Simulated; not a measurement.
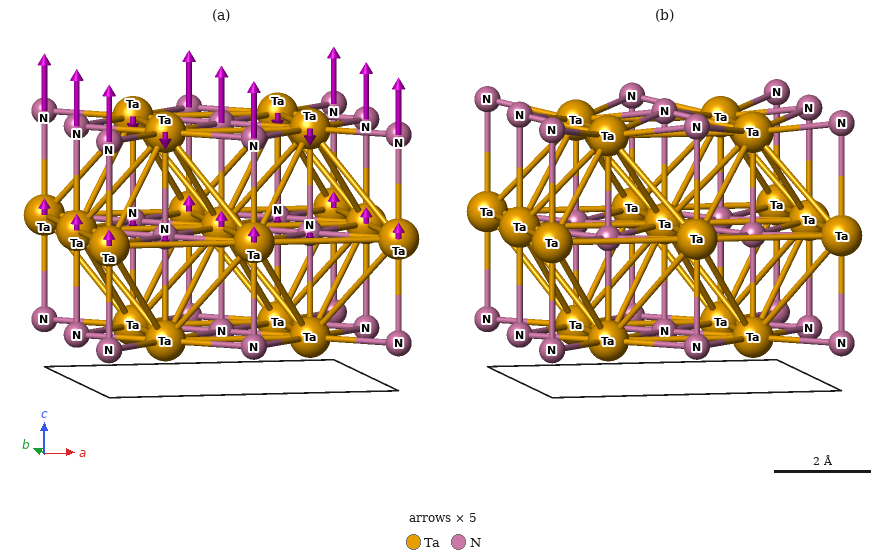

The structure of a slab of composition TaN (cut from the Fm-3m phase) before (left) and after (right) a constrained relaxation, at one scale. The purple arrows give the displacements, 5 times their true length.

Style: ball-and-stick. Shown: the cell of the calculation, outlined in the plane, without the vacuum (origin shifted), slightly off an axis.

Case: clean slab, lower planes held. The slab is the (1 0 0) face of TaN. 8 atoms are held fixed.

Level of theory: DFT PBE+D3(BJ), scalar-relativistic, plane waves, PAW. Settings: plane-wave cutoff 420 eV; k-point mesh 3 × 3 × 1; occupations gaussian; smearing width 0.1 eV; no spin polarisation; dipole correction; atoms relaxed in a fixed cell; force threshold 0.03 eV/Å; at most 70 steps.

### Describe what moved and what it gained.

The largest moves, 0.24 Å, are those of N atoms. By element the largest moves are N 0.24 Å, Ta 0.07 Å. The lattice vectors keep their values. Among the contacts that change: N–Ta 2.193 → 2.364 Å, Ta–Ta 3.101 → 3.002 Å, N–Ta 2.193 → 2.262 Å, Ta–Ta 3.101 → 3.150 Å. Bond angles that change, for instance: Ta–N–Ta 180.0° → 163.7°, Ta–N–Ta 90.0° → 81.8°, Ta–N–Ta 180.0° → 174.4°. Over 3 accepted moves (4 points after the start) the energy falls by 1.125 eV per cell of the calculation. Largest force component left free by the constraints: 1.8 eV/Å at the start, 0.025 eV/Å at the end. 1 step only repeated the SCF at the same geometry. The run took 2.7 min on 4 threads of AMD EPYC (Zen 3), with other jobs on the host, peak memory 1.6 GiB.
